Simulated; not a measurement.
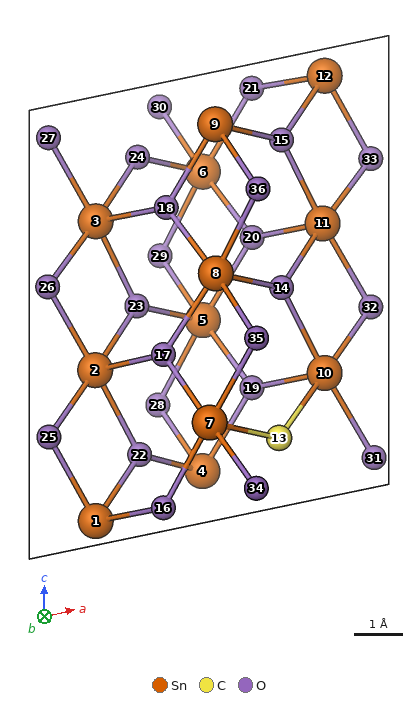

**Figure 1.** The structure as given in the input (ball-and-stick view of the cell of the calculation, along the b axis; atoms are numbered from 1 in the order of the input). An atom can appear more than once, as a periodic image. Near neighbours in the periodic cell (some may lie outside the picture): Sn has 6 O at 2.04 to 2.15 Å; Sn has 1 C at 2.14 to 2.19 Å and 5 O at 2.07 to 2.15 Å; C has 3 Sn at 2.14 to 2.19 Å; O has 3 Sn at 2.04 to 2.15 Å.

Sn12CO23 (charge −1): single-point calculation (part 1 of 2)

- system: Sn12CO23 (defect cell, 36 atoms in the cell, total charge −1)
- method: DFT PBE, scalar-relativistic, plane waves, PAW, spin-polarised

The structure derives from a Materials Project entry. Figures and captions count atoms from 1; the log counts them from 0 in places.

### Output
```
Engine: dft, x86_64-unknown-linux-gnu
Pseudopotentials: kind: paw
Pseudopotential: Sn, paw, valence charge 14, recommended cutoff 420 eV (normal), Sn.paw
Pseudopotential: C, paw, valence charge 4, recommended cutoff 420 eV (normal), C.paw
Pseudopotential: O, paw, valence charge 6, recommended cutoff 420 eV (normal), O.paw
Functional definition: PBE
  parameter kappa = 0.804
  parameter beta = 0.06672455060314922
  exchange = pbe_x(kappa = kappa, mu = beta*pi^2/3)
  correlation = pbe_c(beta = beta)
Crystal: 36 atoms, lattice volume = 559.975 Å³
Basis set: ecut = 420 eV, 10947 PW (Γ), exchange–correlation on 108×108×144 points (8 copies of the dense FFT grid, shifted against one another)
Bands: 192, of which v1, the nominal top of the filled ones, is band 156 counted from 1 (155 counted from 0)
Symmetry: 1 space group operations
Space group: P1 (ITA 1), of the structure as read, at distance tolerance 8.2e-5 Å
Magnetic group: BNS 1.1 (UNI 1), of the structure as read, at distance tolerance 8.2e-5 Å
k-points: 4
Non-local potential: Sn, projectors of the file, l = 0: 2, l = 1: 2, l = 2: 2, l = 3: 2
Non-local potential: C, projectors of the file, l = 0: 2, l = 1: 2, l = 2: 1
Non-local potential: O, projectors of the file, l = 0: 2, l = 1: 2, l = 2: 1
PAW form: soft (Blöchl's): semilocal exchange-correlation on the pseudo side does not see the compensation charge
PAW one-centre angular grid: Sn, 590 points (default); XC on 64 Gauss nodes
PAW one-centre angular grid: C, 110 points (default); XC on 64 Gauss nodes
PAW one-centre angular grid: O, 110 points (default); XC on 64 Gauss nodes
Initial density: superposition of atomic densities (chi_scale 0.1, normalization cell, long waves kept (reshape's long-wave potential 0.35 eV rms))
Starting moments: Σ|m| = 0.8 μB on 4 of 36 sites
Initial wavefunctions: pseudopotential atomic-orbital guess
Functional: x = pbe(κ = 0.804, μ = 0.2195149727645171), c = pbe(β = 0.06672455060314922)
SCF iter   1: F=—  HF=-85583.371843 eV  |F-HF|=—  |Δ(HF+E_count)|=         —  Δρ=3.67e-2 (↑3.67e-2 ↓3.52e-2)  dr2=2.88e1  dr2_m=3.13e-1  M=0.980 μB ∫|m|=0.995 μB  β_m=0.30  ethr=3.10e-3  ⟨swp⟩=5.0  Hψ=5678  notcnv=0  defer=113
preconditioner: auto → Resta (q_TF=auto, 2.474 Å⁻¹)  ε∞=3.1  [insulator: Δε(μ)=0.147 eV  Ē_g=19.225 eV  σ=0.050 eV  W_gap=0.96  n_scr=140 (ndim 8)  ℏωp=27.7 eV  f_vac=0.181  D(μ)=1.49/eV (n_scr^D=2)  ε∞_Penn≈3.1]
spin=Collinear: Resta preconditioning applied to the charge; magnetization (m = ρ↑ − ρ↓) channel mixes plain (no charge-response kernel on spin).
SCF iter   2: F=—  HF=-85578.758371 eV  |F-HF|=—  |Δ(HF+E_count)|=    4.61e0  Δρ=2.36e-2 (↑2.28e-2 ↓2.36e-2)  dr2=9.07e0  dr2_m=2.00e-1  M=1.000 μB ∫|m|=1.029 μB  β_m=0.30  ethr=3.10e-3  ⟨swp⟩=2.0  Hψ=2406  notcnv=0  defer=234
SCF iter   3: F=—  HF=-85577.260823 eV  |F-HF|=—  |Δ(HF+E_count)|=    1.50e0  Δρ=1.18e-2 (↑1.15e-2 ↓1.18e-2)  dr2=2.39e0  dr2_m=2.15e-2  M=0.500 μB ∫|m|=0.584 μB  β_m=0.30  ethr=2.92e-3  ⟨swp⟩=2.5  Hψ=2658  notcnv=0  defer=236
SCF iter   4: F=—  HF=-85577.609244 eV  |F-HF|=—  |Δ(HF+E_count)|=   3.48e-1  Δρ=1.19e-2 (↑1.19e-2 ↓6.19e-3)  dr2=2.97e0  dr2_m=1.34e-1  M=1.000 μB ∫|m|=1.051 μB  β_m=0.30  ethr=7.70e-4  ⟨swp⟩=2.6  Hψ=2412  notcnv=0  defer=236
SCF iter   5: F=—  HF=-85577.160797 eV  |F-HF|=—  |Δ(HF+E_count)|=   4.48e-1  Δρ=6.87e-3 (↑6.87e-3 ↓2.54e-3)  dr2=5.81e-1  dr2_m=6.99e-2  M=1.000 μB ∫|m|=1.058 μB  β_m=0.30  ethr=7.70e-4  ⟨swp⟩=2.5  Hψ=2401  notcnv=0  defer=243
SCF iter   6: F=—  HF=-85577.104266 eV  |F-HF|=—  |Δ(HF+E_count)|=   5.65e-2  Δρ=3.68e-3 (↑3.68e-3 ↓1.86e-3)  dr2=6.23e-2  dr2_m=3.12e-2  M=1.000 μB ∫|m|=1.063 μB  β_m=0.30  ethr=1.87e-4  ⟨swp⟩=2.6  Hψ=2172  notcnv=0  defer=243
SCF iter   7: F=—  HF=-85577.126576 eV  |F-HF|=—  |Δ(HF+E_count)|=   2.23e-2  Δρ=2.61e-3 (↑2.61e-3 ↓1.25e-3)  dr2=2.65e-2  dr2_m=1.75e-2  M=1.000 μB ∫|m|=1.071 μB  β_m=0.30  ethr=2.00e-5  ⟨swp⟩=2.2  Hψ=2137  notcnv=0  defer=239
Mixer restart at iter 7: flushing history
spin-set hold released at iteration 7 (site moments contracting): the magnetisation degrees of freedom join the quasi-Newton model from the next iteration; the mixer history was flushed
SCF iter   8: F=—  HF=-85577.134907 eV  |F-HF|=—  |Δ(HF+E_count)|=   8.33e-3  Δρ=1.74e-3 (↑1.74e-3 ↓1.06e-3)  dr2=8.08e-3  dr2_m=8.85e-3  M=1.000 μB ∫|m|=1.078 μB  β_m=0.55  ethr=8.52e-6  ⟨swp⟩=2.0  Hψ=1887  notcnv=0  defer=239
SCF iter   9: F=—  HF=-85577.147076 eV  |F-HF|=—  |Δ(HF+E_count)|=   1.22e-2  Δρ=6.81e-4 (↑6.81e-4 ↓3.13e-4)  dr2=2.77e-3  dr2_m=1.08e-3  M=1.000 μB ∫|m|=1.096 μB  β_m=0.59  ethr=2.60e-6  ⟨swp⟩=2.5  Hψ=1903  notcnv=0  defer=239
SCF iter  10: F=—  HF=-85577.148135 eV  |F-HF|=—  |Δ(HF+E_count)|=   1.06e-3  Δρ=9.73e-5 (↑7.59e-5 ↓9.73e-5)  dr2=1.72e-4  dr2_m=1.41e-5  M=1.000 μB ∫|m|=1.104 μB  β_m=0.64  ethr=8.91e-7  ⟨swp⟩=2.5  Hψ=2176  notcnv=0  defer=239
SCF iter  11: F=—  HF=-85577.148130 eV  |F-HF|=—  |Δ(HF+E_count)|=   4.58e-6  Δρ=6.07e-5 (↑6.07e-5 ↓5.07e-5)  dr2=6.43e-5  dr2_m=5.06e-6  M=1.000 μB ∫|m|=1.105 μB  β_m=0.70  ethr=5.54e-8  ⟨swp⟩=2.2  Hψ=2041  notcnv=0  defer=239
SCF iter  12: F=—  HF=-85577.148610 eV  |F-HF|=—  |Δ(HF+E_count)|=   4.80e-4  Δρ=2.83e-5 (↑2.83e-5 ↓2.63e-5)  dr2=1.67e-5  dr2_m=3.53e-7  M=1.000 μB ∫|m|=1.105 μB  β_m=0.64  ethr=2.07e-8  ⟨swp⟩=2.0  Hψ=2174  notcnv=0  defer=239
SCF iter  13: F=—  HF=-85577.148598 eV  |F-HF|=—  |Δ(HF+E_count)|=   1.16e-5  Δρ=8.28e-6 (↑8.28e-6 ↓7.31e-6)  dr2=1.95e-6  dr2_m=6.73e-8  M=1.000 μB ∫|m|=1.105 μB  β_m=0.71  ethr=5.37e-9  ⟨swp⟩=2.0  Hψ=1964  notcnv=0  defer=239
SCF iter  14: F=—  HF=-85577.148595 eV  |F-HF|=—  |Δ(HF+E_count)|=   3.31e-6  Δρ=5.55e-6 (↑5.51e-6 ↓5.55e-6)  dr2=6.88e-7  dr2_m=1.17e-8  M=1.000 μB ∫|m|=1.105 μB  β_m=0.64  ethr=6.26e-10  ⟨swp⟩=2.8  Hψ=1982  notcnv=0  defer=239
SCF iter  15: F=—  HF=-85577.148595 eV  |F-HF|=—  |Δ(HF+E_count)|=   5.08e-7  Δρ=1.78e-6 (↑1.73e-6 ↓1.78e-6)  dr2=6.97e-8  dr2_m=4.77e-9  M=1.000 μB ∫|m|=1.105 μB  β_m=0.71  ethr=3.22e-11  ⟨swp⟩=17.2  Hψ=9712  notcnv=0
SCF iter  16: F=-85577.148595 eV  HF=-85577.148595 eV  |F-HF|=1.11e-8  |Δ(HF+E_count)|=   6.65e-8  Δρ=7.88e-7 (↑7.39e-7 ↓7.88e-7)  dr2=1.18e-8  dr2_m=7.79e-10  M=1.000 μB ∫|m|=1.105 μB  ethr=2.24e-11  ⟨swp⟩=4.9  Hψ=4282  notcnv=0
SCF 1 converged in 16 iterations: F = -85577.148595 eV  dr2 = 1.18e-8
  greatest PAW one-centre occupation: 0.996 electrons in one spin orbital (limit 2), on the Sn atom at site 10 (counted from 0), in its partial waves of l = 2
```

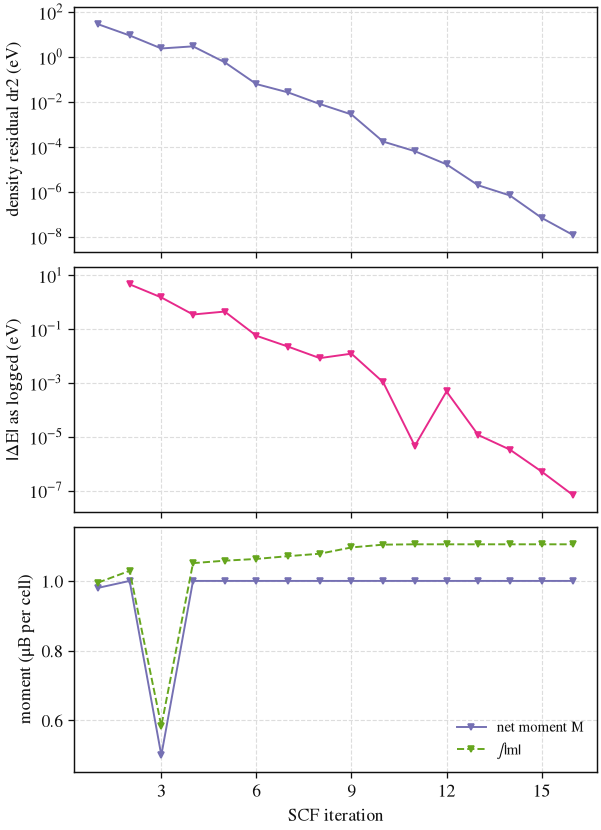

**Figure 2.** Convergence of the self-consistent field: density residual dr2, size of the energy change and magnetic moment against the SCF iteration. The residual falls almost steadily, with no more than small rises. The net moment starts and ends at 1.0 μB per cell.

```
SCF converged after 16 iterations
Magnetization: 1.0000 μB (156.0000 up, 155.0000 down)
Absolute magnetization: 1.1055 μB (∫|ρ↑−ρ↓|, with the PAW one-centre terms)
Spin contamination: 0.0064 ħ² per cell (⟨S²⟩ above its minimum at these occupations)
Per-site moments (μB) at R_I (Å): [(2.394864481755689e-5, 0.8459108136908289), (0.0003234217424047122, 0.8430962674033637), (0.0004623036883041106, 0.847166903553897), (-0.00011330634251894337, 0.8471444741146874), (0.0011522028291669935, 0.8474902571387135), (0.001101615650943502, 0.8486592837815804), (-0.0008475302072375076, 0.859483733527995), (0.0002802348880579672, 0.8503776416596578), (0.0001393053165292942, 0.8494620500488939), (-0.0016980337340560367, 0.8545658377703793), (-4.5272285007267274e-5, 0.8501453458496533), (-0.0016621882961598523, 0.8533816007609539), (0.5632775401842248, 0.8818496554183144), (-0.001151671985301064, 0.8503776416596578), (-0.0016029731998278775, 0.8494620500488939), (0.006192516446769964, 0.8459108136908289), (0.005768456054585287, 0.8430962674033637), (0.00020893138034250872, 0.847166903553897), (0.009358831369546735, 0.8548285739763214), (0.0011536504436590541, 0.8501453458496533), (0.009604335297052449, 0.8533816007609539), (0.006277730025145854, 0.8471444741146874), (0.00017475128507264982, 0.8474902571387135), (0.0003943576730102363, 0.8486592837815804), (0.006607470356191181, 0.8649387987781121), (0.0005436722759839674, 0.8650237816007749), (0.00625445262624838, 0.8644878506082162), (0.002477746544107367, 0.859483733527995), (3.361742502374389e-5, 0.8617686426098394), (0.0020393647954352356, 0.8650530511560616), (-0.0015809366589495417, 0.8631668609039382), (0.001988098237782824, 0.8545658377703793), (0.0018971615139603787, 0.853984618943773), (0.004808684265683387, 0.8653204286449458), (0.0056886104779845445, 0.8650325492966886), (0.0007324274317749123, 0.8655842407142321)]
Free energy (F): -85577.148595 eV
Harris-Foulkes:  -85577.148595 eV  (|F-HF|=1.11e-8)
Internal energy: -85577.148569 eV  (E = F + TS)
E sigma→0 (E₀):  -85577.148582 eV
Entropy (-TS):   -0.000026 eV (-0.001 meV/atom)
Fermi energy:    7.082785 eV
--- Per-component energies (eV) ---
  E_band       = -1854.747594
  E_kinetic    = 6394.977231
  E_local      = -30769.232159  (includes V_loc(G=0)·N_el)
  E_nonlocal   = 780.679838
  E_hartree    = 15189.334990
  E_xc         = -6309.024822
  E_vxc        = -3353.704794  (∫ρ·V_xc dr)
  E_paw        = -53498.017369  (= ΣΔE_a)
  E_vpaw       = -5286.194356  (= ΣTr[D̂ρ^β])
  E_aug_tail   = 0.055963  (compensation charges beyond the density's cutoff)
  E_ewald      = -17365.922241
  E_smearing   = -0.000026  (= −TS)
  E_closure    = 0.000000  (closes the sum)
  E_deformation_potential = -13.730894  (in the stress; not in F)
  Σ components = -85577.148595   (vs F -85577.148595, Δ=0.00e0)
--- Forces (eV/Å), atoms counted from 1 ---
  atom   1  Sn     0.29467795    -0.07368206     0.14057776
  atom   2  Sn     0.04605325     0.24358338    -0.43565118
  atom   3  Sn     0.17133973    -0.01903363     0.29831268
  atom   4  Sn    -0.04555342     0.52936516     0.01987405
  atom   5  Sn    -0.33321262     0.19267880    -0.39317351
  atom   6  Sn     0.00506380     0.24961254     0.37820201
  atom   7  Sn    -1.74193972    -0.06636852    -0.05348923
  atom   8  Sn    -0.26635619    -0.04997807    -0.40749251
  atom   9  Sn    -0.13086344    -0.05367453     0.45838548
  atom  10  Sn     1.37646621     0.07780383    -1.49995626
  atom  11  Sn     0.25950141     0.00114797    -0.01841879
  atom  12  Sn     1.39874791     0.05269016     1.51991943
  atom  13  C     -0.61209642     0.09119949     0.01503746
  atom  14  O      0.08587672     0.02055739     0.57297260
  atom  15  O      0.08003733     0.02524910    -0.56284971
  atom  16  O      0.24969553    -0.17898099    -0.40659958
  atom  17  O      0.26998438    -0.19769045     0.47501409
  atom  18  O      0.03367072     0.01338378    -0.06856684
  atom  19  O     -0.16472541    -0.62020829     0.47501444
  atom  20  O     -0.01109979    -0.02931133     0.03089763
  atom  21  O     -0.19171392    -0.63610538    -0.52996360
  atom  22  O     -0.03986673    -0.22421777     0.05532982
  atom  23  O      0.04413290    -0.05656311     0.10686749
  atom  24  O     -0.13091809    -0.03930822    -0.16115290
  atom  25  O     -0.34878038     0.29871072     0.35163811
  atom  26  O      0.02716683     0.02593642     0.04871532
  atom  27  O     -0.39261312     0.31700437    -0.41561964
  atom  28  O      0.11044185    -0.14188954     0.03369643
  atom  29  O      0.12471874    -0.05030139     0.10631648
  atom  30  O      0.04497688    -0.18892493    -0.13680067
  atom  31  O     -0.67015261     0.18666721    -0.02787894
  atom  32  O     -0.09138643    -0.01320993     0.20354734
  atom  33  O     -0.11965112    -0.01184207    -0.18053852
  atom  34  O      0.33461257     0.15153872    -0.32097648
  atom  35  O      0.35486143     0.16529662     0.39644497
  atom  36  O     -0.02109761     0.00885278    -0.06763603
  max |Σ_I F_I| component: 1.18e-5 eV/Å
--- Band table (eV; the first three rows and the last of 8) ---
  k-point 0 ↑: bands = ["-15.3952", "-15.3501", "-15.3225", "-15.3172", "-15.2839", "-15.1971", "-15.1921", "-15.1240", "-15.0718", "-15.0482", "-14.9352", "-14.8899", "-14.8207", "-14.7586", "-14.7435", "-14.7027", "-14.6866", "-14.6593", "-14.6480", "-14.6233", "-14.6158", "-14.6032", "-14.5963", "-14.5895", "-14.5801", "-14.5692", "-14.5656", "-14.5515", "-14.5502", "-14.5426", "-14.5320", "-14.5053", "-14.5029", "-14.4936", "-14.4763", "-14.4733", "-14.4615", "-14.4584", "-14.4521", "-14.4334",
      "-14.4169", "-14.3883", "-14.3815", "-14.3638", "-14.3114", "-14.2762", "-14.2676", "-14.2387", "-14.2124", "-14.1774", "-14.0371", "-14.0282", "-13.9485", "-13.9225", "-13.8953", "-13.8932", "-13.8801", "-13.8408", "-13.8309", "-13.8103", "-12.9656", "-12.2543", "-12.2128", "-12.1339", "-11.8587", "-11.7982", "-11.7824", "-11.6494", "-11.4276", "-11.3469", "-11.2058", "-11.0627", "-10.6785", "-10.4885", "-10.3924", "-10.3436", "-10.2026", "-10.1178", "-10.0954", "-10.0522",
      "-9.9602", "-9.8812", "-9.7699", "-3.2183", "-1.5851", "-1.4707", "-1.3821", "-1.2565", "-1.1298", "-0.9927", "-0.8208", "-0.5259", "-0.3452", "0.0875", "0.2276", "0.7449", "0.7911", "1.0449", "1.2101", "1.2241", "1.3335", "1.3818", "1.6292", "1.7145", "1.8179", "1.9039", "1.9723", "2.1048", "2.1942", "2.2455", "2.3198", "2.3934", "2.4312", "2.5752", "2.6047", "2.6780", "2.8265", "2.8670", "2.9893", "3.2366",
      "3.3680", "3.4628", "3.5411", "3.6477", "3.7694", "3.8335", "3.8513", "3.9558", "4.0549", "4.0904", "4.2017", "4.2253", "4.2857", "4.3231", "4.3429", "4.3930", "4.4296", "4.4525", "4.4706", "4.5323", "4.5710", "4.6081", "4.6329", "4.6778", "4.7691", "4.8171", "4.8306", "4.8805", "4.9135", "5.0083", "5.0252", "5.0631", "5.1860", "6.1631", "6.2367", "6.9640", "7.2018", "10.0015", "10.0408", "10.1531",
      "10.2325", "10.4773", "10.6837", "10.8664", "10.9921", "11.2282", "11.5846", "11.6141", "11.9788", "12.0156", "12.4085", "12.6008", "13.0677", "13.3950", "13.4144", "13.5662", "13.8686", "13.9405", "14.0403", "14.2819", "14.4990", "14.5625", "14.8967", "15.0358", "15.1175", "15.1415", "15.3674", "15.6155", "15.6938", "15.8003", "15.8624", "15.8940"]
```

Cost: the run behind this (36 atoms in its input) took 96 s on 4 threads of Intel Xeon Platinum 8488C (Sapphire Rapids), with a peak memory of 2.4 GiB. Command: `dft run input.yaml --threads 4 --pin off --max-ram 10240MiB --backend cpu --events-out ev --progress --plain --runs-dir out`. The host was shared with other jobs. The program was a development build.
